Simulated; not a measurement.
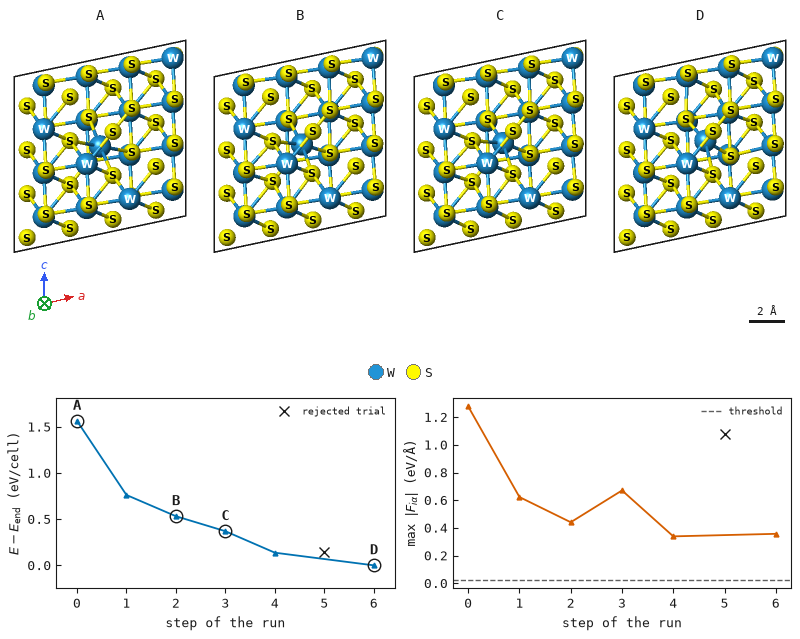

Frames of a relaxation of a defect cell of composition W$_{17}$S$_{32}$, marked on the history of the run. The picture is a ball-and-stick view of the cell of the calculation (origin shifted), seen along the b axis.

Case: W interstitial, charge +0, atoms relaxed at the host's cell.

Method: DFT PBE, scalar-relativistic, plane waves, PAW. Set-up: plane-wave cutoff 420 eV; k-point mesh 2 × 2 × 2; occupations gaussian; smearing width 0.01 eV; mesh shifted by (0.5, 0.5, 0.5); no spin polarisation; atoms relaxed in a fixed cell; force threshold 0.025 eV/Å; at most 45 steps.

Question: Describe the path.

Answer: The run was cut off at its time limit before the relaxation converged, so the last structure is only a point on the way. The largest move is that of a W atom, 0.61 Å along [1 1 1]. Largest moves by element: W 0.61 Å, S 0.27 Å. The cell stays as it was. Among the contacts that change: W–W 3.753 → 2.933 Å, S–W 2.873 → 2.340 Å, S–W 2.817 → 2.339 Å, S–W 2.813 → 3.212 Å. New near contacts form: W–W (3.75 → 2.93 Å). Bond angles that change, for instance: S–W–S 67.4° → 91.1°, S–W–S 68.1° → 90.6°, S–W–S 177.8° → 159.2°. Over 5 accepted moves (6 points after the start) the energy falls by 1.564 eV per cell of the calculation. Largest force component: 1.3 eV/Å at the start, 0.36 eV/Å at the end. The line search rejected the trial step at point 5 of the run, counted from 0. The run took 6.5 min on 4 threads of Arm Neoverse V2, on a shared host, peak memory 3.8 GiB. From step 0 to 2: S atoms move most (0.23 Å), energy −1.033 eV per cell of the calculation. From step 2 to 3: a W atom moves most (0.15 Å), energy −0.162 eV per cell of the calculation. From step 3 to 6: a W atom moves most (0.25 Å), energy −0.370 eV per cell of the calculation.
